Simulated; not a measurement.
Convergence test: the plane-wave cutoff (density cutoff scaled with it) is varied and all else is held.
MnGa4 (Im-3m, 5 atoms in the cell); DFT PBE, scalar-relativistic, plane waves, PAW; 10×10×10 k-mesh, Gaussian smearing of 0.1 eV, collinear spins.
ΔE is the free energy less its value at the largest setting, 850 eV.
Dashed lines or grey bands mark the tolerance: 1 meV/atom and 0.1 GPa.
On logarithmic panels, open markers lie below the reference value and filled ones above.
The pressure holds the program's Pulay correction for the finite basis; without it, low cutoffs would be much further off.
Values: 150 eV, 200 eV, 250 eV, 300 eV, 350 eV, 380 eV, 460 eV, 520 eV, 600 eV, 700 eV and 850 eV.

**How do the results converge (to 1 meV/atom and 0.1 GPa)?**

The free energy is within 1 meV/atom of the largest setting's value from 460 eV on. It is off by 41000 meV/atom at 150 eV, 140 meV/atom at 300 eV and 2.7 meV/atom at 380 eV (always above it). The pressure is within 0.1 GPa of the largest setting's value from 380 eV on. It is off by 8.1 GPa at 150 eV, 2 GPa at 250 eV and 0.12 GPa at 350 eV. The smaller bases give higher energies, which fall towards the limit as the basis grows.

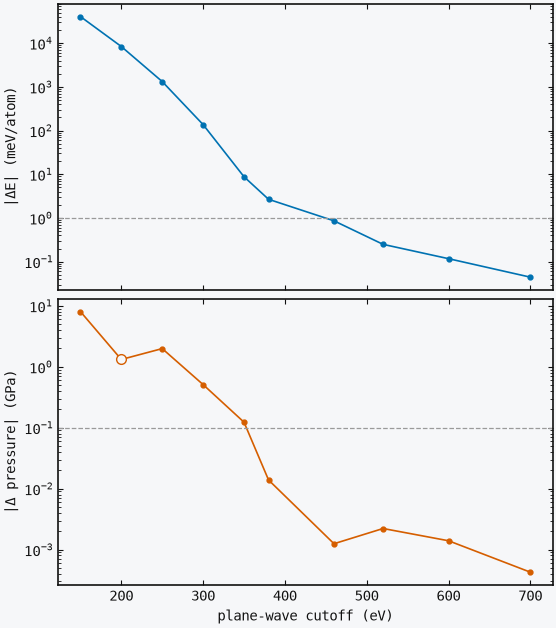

Cost: 11 timed runs behind this (PBE single point; inputs of 5 atoms) needed 5.9 to 47 s of wall time each (median 18 s), on one thread of Intel Xeon 6975P-C (Granite Rapids). Launch command: `dft run input.yaml --threads 1 --pin off --max-ram 2560MiB --backend cpu --events-out ev --progress --plain --runs-dir out`. The hosts were shared, and the program was a development build.
